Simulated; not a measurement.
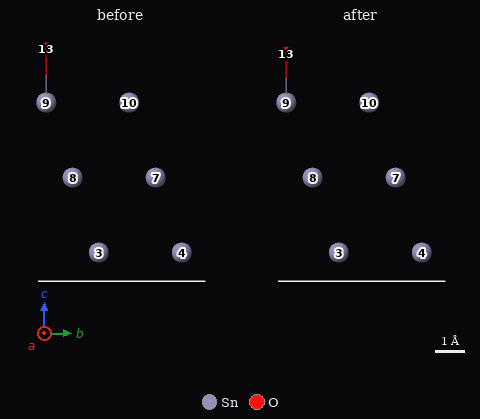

The structure of a slab of composition Sn12O (cut from the I4/mmm phase) before (left) and after (right) a constrained relaxation, at one scale.

The picture is a ball-and-stick view of the cell of the calculation, outlined in the plane, without the vacuum, seen along the a axis.

Case: O over the place (1/4, 0/4) of the surface cell, its height relaxed. The slab is the (1 0 1) face of Sn with O on it. 12 atoms are held fixed.

These are results of an electronic-structure code, DFT PBE, scalar-relativistic, plane waves, PAW, not measurements. (plane-wave cutoff 420 eV; k-point mesh 5 × 5 × 1; occupations gaussian; smearing width 0.1 eV; no spin polarisation; dipole correction; atoms relaxed in a fixed cell; force threshold 0.02 eV/Å; at most 25 steps)

Q: Summarise the run.

A: The largest move is that of the O atom, 0.16 Å along the normal (−c). Sn stays in place. The cell stays as it was. Some distances before and after: O–Sn 2.054 → 1.914 Å. The energy falls by 0.180 eV per cell of the calculation in 2 accepted moves (3 points after the start). Largest force component left free by the constraints: 2.1 eV/Å at the start, 0.014 eV/Å at the end. 1 step only repeated the SCF at the same geometry.

Limits of the set-up: the periodic images lie only 6.8 Å apart, so the values are limited by the cell's size.

Time and hardware: the PBE relaxation behind this (13 atoms in its input) took 4.5 min of wall time on 4 threads of Intel Xeon at 2.5 GHz (Skylake/Cascade Lake), with a peak memory of 2.7 GiB. Command: `dft run input.yaml --threads 4 --pin off --max-ram 10240MiB --backend cpu --events-out ev --progress --plain --runs-dir out`. The host was shared, and the program was a development build.
